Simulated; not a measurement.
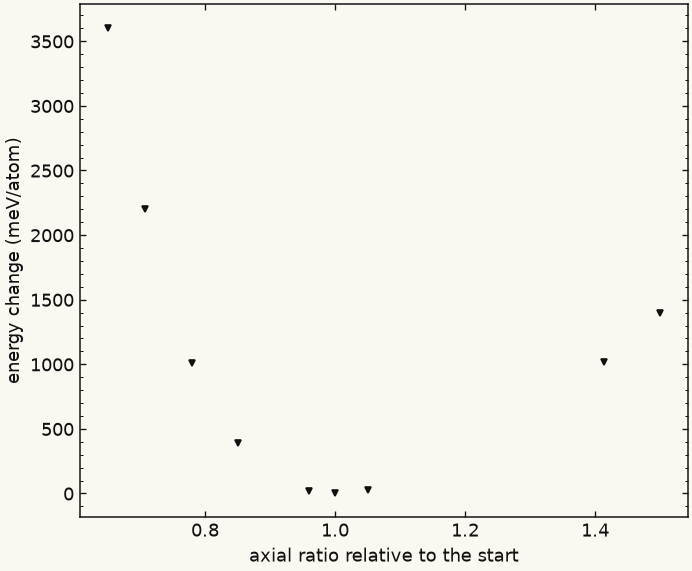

Plotted: energy change against relative axial ratio for HfN, space group Fm-3m (No. 225).

Starting cell:
```xyz
2
Lattice="0.0000 2.2590 2.2590 2.2590 0.0000 2.2590 2.2590 2.2590 0.0000" Properties=species:S:1:pos:R:3 pbc="T T T"
Hf    0.0000    0.0000    0.0000
N     2.2590    2.2590    2.2590
```

Calculation: deformation of a crystal at fixed volume, lengths along the axis scaled against those across it, fractional coordinates fixed, by plane-wave density functional theory with PAW datasets, free energies less that of the undisturbed cell; scalar-relativistic. Level: PBE, no spin polarisation.

```csv
setting,value
wave cutoff,420 eV
k mesh,20×20×20
occupations,Gaussian
smearing width,0.1 eV
k shift,"(0, 0, 0) (mesh steps)"
start,as given
path,tetragonal
axis direction,"(0, 0, 1) (Cartesian unit vector)"
```

The points at relative axial ratio 0.920, 1.100, 1.200 and 1.300 are left out of the plot. What values does the calculation give there?

```csv
axial ratio relative to the start,energy change (meV/atom)
0.920,92
1.100,102
1.200,325
1.300,610
```

Caveats: atoms far too close at some points of the scan; no spin polarisation, a magnetic state may lie lower; reference crystal is not relaxed.

Timing: 13 of the runs behind this (PBE single point; inputs of 2 atoms) needed 10 to 32 s of wall time each (median 25 s), on one thread of AMD EPYC (Zen 3). Launch command: `dft run input.yaml --threads 1 --pin off --max-ram 2560MiB --backend cpu --events-out ev --progress --plain --runs-dir out`. The hosts were shared with other jobs. The program was a development build.
